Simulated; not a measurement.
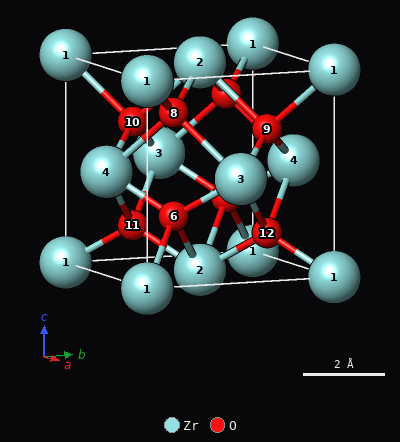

Fig. 1: The input geometry (ball-and-stick view of the cell of the calculation, seen slightly off an axis; atoms are numbered from 1 in the order of the input). An atom can appear more than once, as a periodic image.

ZrO$_{2}$: single-point calculation

The run: single-point calculation of ZrO$_{2}$ (12 atoms in the cell). Method and program: DFT r2SCAN, scalar-relativistic, plane waves, PAW, no spin polarisation.

The structure derives from a Materials Project entry. It belongs to a series of runs on one base structure; here: band edges sought over the zone. Figures and captions count atoms from 1; the log counts them from 0 in places.

### The program's output
```
Engine: dft, x86_64-unknown-linux-gnu
Pseudopotentials: kind: paw
Pseudopotential: Zr, paw, valence charge 12, recommended cutoff 500 eV (meta_gga), Zr.paw
Pseudopotential: O, paw, valence charge 6, recommended cutoff 500 eV (meta_gga), O.paw
Functional definition: r2SCAN
  parameter k0 = 0.174
  parameter k1 = 0.065
  parameter a1 = 4.9479
  exchange = r2scan_x(k0 = k0, k1 = k1, a1 = a1)
  correlation = r2scan_c
Crystal: 12 atoms, lattice volume = 135.611 Å³
Basis set: ecut = 500 eV, 3463 PW (Γ), exchange–correlation on 160×160×160 points (64 copies of the dense FFT grid, shifted against one another)
Bands: 60, of which v1, the nominal top of the filled ones, is band 48 counted from 1 (47 counted from 0)
Symmetry: 32 space group operations
Space group: P42/nmc (ITA 137), of the structure as read, at distance tolerance 5.1e-5 Å
k-points: 40 of 216
Non-local potential: Zr, projectors of the file, l = 0: 3, l = 1: 2, l = 2: 2, l = 3: 2
Non-local potential: O, projectors of the file, l = 0: 2, l = 1: 2, l = 2: 1
PAW form: soft (Blöchl's): semilocal exchange-correlation on the pseudo side does not see the compensation charge
PAW frozen core: Zr, regenerated for the run's functional (the file was generated under x = pbe(κ = 0.804, μ = 0.2195149727645171), c = pbe(β = 0.06672455060314922))
PAW frozen core: O, regenerated for the run's functional (the file was generated under x = pbe(κ = 0.804, μ = 0.2195149727645171), c = pbe(β = 0.06672455060314922))
PAW one-centre angular grid: Zr, 590 points (default); XC on 160 Gauss nodes
PAW one-centre angular grid: O, 302 points (default); XC on 160 Gauss nodes
Initial density: read from a saved state, or passed on in memory by an earlier SCF of this step, an earlier step, the calling program or the single point that the run made first
Initial wavefunctions: pseudopotential atomic-orbital guess
Functional: x = r2scan, c = r2scan; τ floored in thin density (d = 2e-4 eV/Å³)
iter 1 solved again at ethr=1.43e-8 eV; its pass at ethr=3.10e-3 eV (dr2=1.38e-5 eV) is discarded
SCF iter   1: F=—  HF=-21352.591746 eV  |F-HF|=—  |Δ(HF+E_count)|=         —  Δρ=4.70e-7  dr2=1.62e-10  dr2_τ=2.69e-11  ethr=1.43e-8  ⟨swp⟩=4.4  Hψ=16716  notcnv=0
eigensolver tolerance schedule: the retry pair's looser diagonalisation over-reported the residual by 84991.42 of it (diagonalisation noise at 0.65 of the residual, at the tolerance the schedule requests for it); recorded, not acted on — ethr = c·dr2/N_el stays at c = 1.0e-1
preconditioner: auto → Resta (q_TF=auto, 2.576 Å⁻¹)  ε∞=3.9  [insulator: Δε(μ)=4.604 eV  Ē_g=17.651 eV  σ=0.020 eV  W_gap=1.00  n_scr=32 (ndim 8)  ℏωp=29.9 eV  f_vac=0.019  D(μ)=0.00/eV (n_scr^D=0)  ε∞_Penn≈3.9]
SCF iter   2: F=-21352.591747 eV  HF=-21352.591747 eV  |F-HF|=5.09e-11  |Δ(HF+E_count)|=   7.70e-7  Δρ=2.72e-7  dr2=5.42e-11  dr2_τ=2.86e-11  ethr=1.00e-12  ⟨swp⟩=7.4  Hψ=8684  notcnv=0
SCF 1 converged in 2 iterations: F = -21352.591747 eV  dr2 = 5.42e-11
  greatest PAW one-centre occupation: 0.990 electrons in one spin orbital (limit 2), on the Zr atom at site 3 (counted from 0), in its partial waves of l = 1
NSCF: frozen V_eff on 40 k-points
NSCF: frozen V_eff on 40 k-points
NSCF: frozen V_eff on 40 k-points
NSCF: frozen V_eff on 40 k-points
NSCF: frozen V_eff on 10 k-points
NSCF: frozen V_eff on 10 k-points
NSCF: frozen V_eff on 16 k-points
NSCF: frozen V_eff on 8 k-points
NSCF: frozen V_eff on 16 k-points
NSCF: frozen V_eff on 11 k-points
NSCF: frozen V_eff on 11 k-points
NSCF: frozen V_eff on 3 k-points
NSCF: frozen V_eff on 3 k-points
SCF converged after 2 iterations
Free energy (F): -21352.591747 eV
Harris-Foulkes:  -21352.591747 eV  (|F-HF|=5.09e-11)
Internal energy: -21352.591747 eV  (E = F + TS)
E sigma→0 (E₀):  -21352.591747 eV
Fermi energy:    13.043903 eV
--- Per-component energies (eV) ---
  E_band       = -372.069725
  E_kinetic    = 2756.272912
  E_local      = -4706.800270  (includes V_loc(G=0)·N_el)
  E_nonlocal   = 678.596625
  E_hartree    = 1556.225239
  E_xc         = -1221.871010
  E_vxc        = -1704.841062  (∫ρ·V_xc dr)
  E_paw        = -13158.403333  (= ΣΔE_a)
  E_vpaw       = -611.395158  (= ΣTr[D̂ρ^β])
  E_aug_tail   = 0.008242  (compensation charges beyond the density's cutoff)
  E_vtau       = 103.638283  (kinetic-family band-sum trace: ∫τ·v_τ [+ j·A + Jᵃ·Aᵃ] dr)
  E_ewald      = -7255.705658
  E_core_change = -0.914494  (= ΣΔE_core)
  E_smearing   = -0.000000  (= −TS)
  E_closure    = 0.000000  (closes the sum)
  Σ components = -21352.591747   (vs F -21352.591747, Δ=0.00e0)
--- Forces (eV/Å), atoms counted from 1 ---
  atom   1  Zr    -0.00000000     0.00000000    -0.00000000
  atom   2  Zr    -0.00000000     0.00000000    -0.00000000
  atom   3  Zr     0.00000000     0.00000000     0.00000000
  atom   4  Zr     0.00000000     0.00000000    -0.00000000
  atom   5  O      0.00000000     0.00000000    -0.00037995
  atom   6  O      0.00000000     0.00000000    -0.00037995
  atom   7  O     -0.00000000     0.00000000    -0.00037995
  atom   8  O     -0.00000000     0.00000000    -0.00037995
  atom   9  O      0.00000000    -0.00000000     0.00037995
  atom  10  O      0.00000000    -0.00000000     0.00037995
  atom  11  O     -0.00000000     0.00000000     0.00037995
  atom  12  O     -0.00000000     0.00000000     0.00037995
  max |Σ_I F_I| component: 3.69e-18 eV/Å
--- Stress (GPa, compression-positive) ---
       -0.002017       0.000000       0.000000
        0.000000      -0.002017       0.000000
        0.000000       0.000000       0.001355
  P = ⅓ Tr σ = -0.0009 GPa (-0.009 kbar)
--- Band table (eV; the first three rows and the last of 40) ---
  k-point 0: bands = ["-38.1435", "-38.0902", "-38.0816", "-38.0816", "-16.0827", "-16.0827", "-16.0171", "-15.5810", "-15.5810", "-15.4614", "-15.4614", "-15.4384", "-15.4384", "-15.3413", "-15.2932", "-15.2932", "-7.7538", "-6.5652", "-6.3363", "-6.3363", "-5.9115", "-5.6677", "-5.6617", "-5.6617", "5.5598", "5.5598", "5.8768", "6.0809", "6.2584", "6.2584", "7.9932", "7.9932", "8.1122", "8.1122", "8.3121", "8.3121", "9.4231", "9.4231", "9.6491", "9.6491", "9.9390", "9.9390", "10.0254", "10.3169", "10.3169", "10.5878", "10.6355", "10.6355", "15.3457", "15.8486", "16.4050", "16.4050", "16.5288", "16.6199", "16.7438", "16.7438", "17.5596", "17.5596", "17.9485", "18.0627"]
  k-point 1: bands = ["-38.1399", "-38.0938", "-38.0816", "-38.0816", "-16.0513", "-16.0513", "-15.9774", "-15.6171", "-15.6171", "-15.4620", "-15.4620", "-15.4288", "-15.4288", "-15.3933", "-15.3030", "-15.3030", "-7.6364", "-6.5100", "-6.2877", "-6.2877", "-6.0531", "-5.7264", "-5.7037", "-5.7037", "5.6970", "5.6970", "6.0896", "6.3358", "6.3358", "6.3380", "7.8254", "7.8254", "7.9992", "7.9992", "8.2169", "8.2169", "9.4921", "9.4921", "9.6323", "9.6835", "9.6835", "9.7947", "9.7947", "10.1815", "10.4527", "10.4527", "10.6559", "10.6559", "15.4136", "15.9593", "16.4115", "16.4115", "16.4351", "16.6222", "16.8004", "16.8004", "17.5754", "17.5754", "18.0038", "18.0038"]
  k-point 2: bands = ["-38.1302", "-38.1035", "-38.0816", "-38.0816", "-15.9642", "-15.9642", "-15.8653", "-15.7138", "-15.7138", "-15.5295", "-15.4633", "-15.4633", "-15.4026", "-15.4026", "-15.3297", "-15.3297", "-7.3153", "-6.4113", "-6.3548", "-6.1577", "-6.1577", "-5.8988", "-5.8209", "-5.8209", "6.0813", "6.0813", "6.5631", "6.5631", "6.7047", "7.0467", "7.3537", "7.3537", "7.4659", "7.4659", "8.5136", "8.5136", "8.6988", "9.2075", "9.3200", "9.3200", "9.4199", "9.4199", "10.0396", "10.0396", "10.6102", "10.6102", "10.6973", "10.6973", "15.6059", "16.1922", "16.2337", "16.4234", "16.4234", "16.6293", "16.9136", "16.9136", "17.6287", "17.6287", "17.8682", "17.8682"]
  k-point 39: bands = ["-38.0991", "-38.0991", "-38.0991", "-38.0991", "-16.0096", "-16.0096", "-16.0096", "-16.0096", "-15.4183", "-15.4183", "-15.4183", "-15.4183", "-15.3477", "-15.3477", "-15.3477", "-15.3477", "-6.8266", "-6.8266", "-6.8266", "-6.8266", "-5.6883", "-5.6883", "-5.6883", "-5.6883", "6.9008", "6.9008", "6.9008", "6.9008", "7.2309", "7.2309", "7.2309", "7.2309", "8.4114", "8.4114", "8.4114", "8.4114", "8.9138", "8.9138", "8.9138", "8.9138", "9.4300", "9.4300", "9.4300", "9.4300", "9.8920", "9.8920", "9.8920", "9.8920", "15.8204", "15.8204", "15.8204", "15.8204", "16.1536", "16.1536", "16.1536", "16.1536", "17.7327", "17.7327", "17.7327", "17.7327"]
```

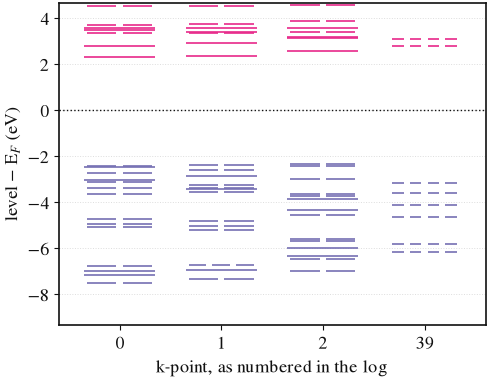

Fig. 2: Kohn–Sham levels near the Fermi level (dotted) at the few k-points that the log prints; levels within 0.02 eV of each other stand side by side. Among these points the highest filled and lowest empty levels are 4.65 eV apart; the gap on the full mesh, 4.60 eV, has an edge at a point that isn't printed.

This output came from the following input.

### Input
```yaml
crystal:
  lattice:
    - [3.6013519666, -3.6013519666, 0.0]
    - [3.6013519666, 3.6013519666, 0.0]
    - [0.0, 0.0, 5.2279684245]
  atoms:
    - { symbol: Zr, position: [1.0, 0.0, 0.0] }
    - { symbol: Zr, position: [0.5, 0.5, 0.0] }
    - { symbol: Zr, position: [0.0, 0.5, 0.5] }
    - { symbol: Zr, position: [0.5, 0.0, 0.5] }
    - { symbol: O, position: [0.25, 0.75, 0.3032141989] }
    - { symbol: O, position: [0.75, 0.25, 0.3032141989] }
    - { symbol: O, position: [0.25, 0.75, 0.8032141989] }
    - { symbol: O, position: [0.75, 0.25, 0.8032141989] }
    - { symbol: O, position: [0.75, 0.75, 0.6967858011] }
    - { symbol: O, position: [0.25, 0.25, 0.6967858011] }
    - { symbol: O, position: [0.25, 0.25, 0.1967858011] }
    - { symbol: O, position: [0.75, 0.75, 0.1967858011] }
basis:
  ecutwfc: 500
kpoints:
  mp_grid: { grid: [6, 6, 6] }
  band_path: { path: [VBM, CBM], npoints: 2 }
hamiltonian:
  xc: r2scan
scf:
  occupations: { method: gaussian, width: 0.02 }
output:
  forces: true
  stress: true
  eigenvalues: true
checkpoint:
  read: start.run
  write: ck
  compress: false
  write_wavefunctions: false
  write_every: 100000
```

Launched with:
```bash
dft run input.yaml --threads 2 --pin off --max-ram 5120MiB --backend cpu --events-out ev --progress --plain --runs-dir out
```

### Results in brief

| quantity | value |
| --- | --- |
| outcome | converged |
| space group (tolerance 0.01 Å) | P4₂/nmc (137) |
| electrons treated | 96 |
| free energy | −21352.5917 eV |
| Fermi energy | 13.044 eV |
| gap on the k-point mesh | 4.60 eV |
| gap on the band path | 4.60 eV |
| pressure | 0.00 GPa |
| largest force (length of the vector) | under 0.001 eV/Å |
| hardware | 2 threads of Intel Xeon (Granite Rapids), 64 GiB of memory available, shared host |
| wall time | 27 s (CPU time 54 s) |
| peak memory | 0.9 GiB |
